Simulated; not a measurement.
System: CuO, space group Cccm (No. 66).

Starting cell:
```xyz
8
Lattice="-2.0830 2.0804 -0.1663 -2.0830 -2.0804 -0.1663 -0.8205 0.0000 10.2699" Properties=species:S:1:pos:R:3 pbc="T T T"
Cu   -1.5270   -1.0402    5.6920
Cu   -1.1168   -1.0402    0.5571
Cu   -1.7321    1.0402    8.2595
Cu   -1.3219    1.0402    3.1245
O    -2.6710    0.0000    6.8926
O    -2.2608    0.0000    1.7576
O    -2.8762    0.0000    9.4601
O    -2.4659    0.0000    4.3251
```

Computed with an electronic-structure code: rigid opening of a crystal across a plane by lengthening cell vector c along the normal, one cut a cell, unrelaxed, by plane-wave density functional theory with PAW datasets, free energies less that of the undisturbed cell; scalar-relativistic. Level: PBE, no spin polarisation.

wave cutoff 420 eV; k mesh 16×16×5; occupations Gaussian; smearing width 0.15 eV; k shift (0, 0, 0) (mesh steps); start relaxed; height of the cut 0 (fraction of cell vector c).

Predict the separation energy and traction against opening. The opening takes the values 0.0, 0.5, 1.0, 3.0 Å.

The separation energy rises from 0.0 mJ/m² at opening 0.0 Å to 4752.2 mJ/m² at 3.0 Å. The traction goes from −0.02 GPa at opening 0.0 Å to 1.60 GPa at 3.0 Å, not monotonically, with a high of 35.44 GPa at 0.5 Å.

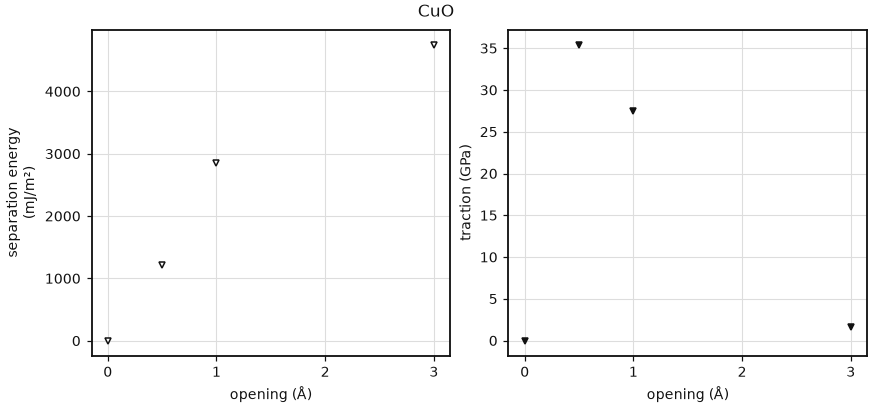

Caveats: no spin polarisation, a magnetic state may lie lower.

Timing: 4 of the runs behind this (PBE single point; inputs of 8 atoms) needed 61 s to 4.4 min of wall time each, on 2 threads of Arm Neoverse V2. Launch command: `dft run input.yaml --threads 2 --pin off --max-ram 5120MiB --backend cpu --events-out ev --progress --plain --runs-dir out`. The hosts were shared, so the times are rough. The program was a development build.
